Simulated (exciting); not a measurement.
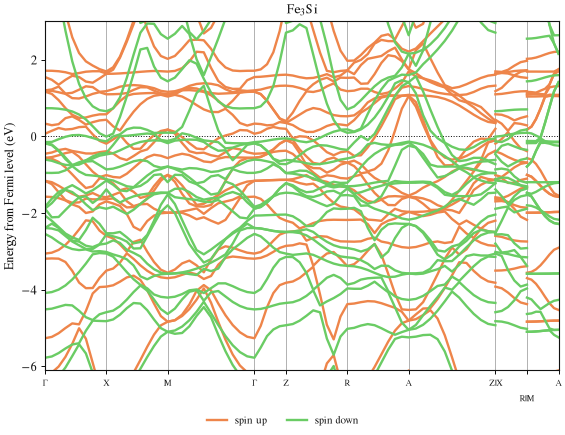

Write a caption that states what the plot shows.

Band structure of Fe₃Si, space group P4/mmm, 4 atoms in the cell (a = 2.836 Å, c = 5.507 Å (tetragonal axes)). Computed with exciting sodium: LDA, all-electron LAPW+lo, shipped species files, valence relativity iora*, collinear spin, antiferromagnetic start, no spin-orbit coupling, 4×4×3 k mesh, Gaussian smearing of 0.05 eV. Energies are counted from the Fermi level.

A metal: bands cross the Fermi level along this path. At A the nearest levels lie 0.14 eV below and 1.05 eV above the Fermi level.

The run ends ferromagnetic, with 4.70 μB a cell. The k mesh is coarse (spacing up to 0.55 Å⁻¹), so the values aren't converged. The magnetic state is the one that this start led to; another may lie lower. Most measured crystals of this composition in the Crystallography Open Database have another space group (No. 225). Bands are joined in order of energy, so crossings between the computed points show as kinks or gaps.

A run of the LDA band structure behind this (4 atoms in its input) took 12 min on one thread of Arm Neoverse V1. Command: `OMP_NUM_THREADS=1 exciting_smp`. The host was shared, so the time is rough.
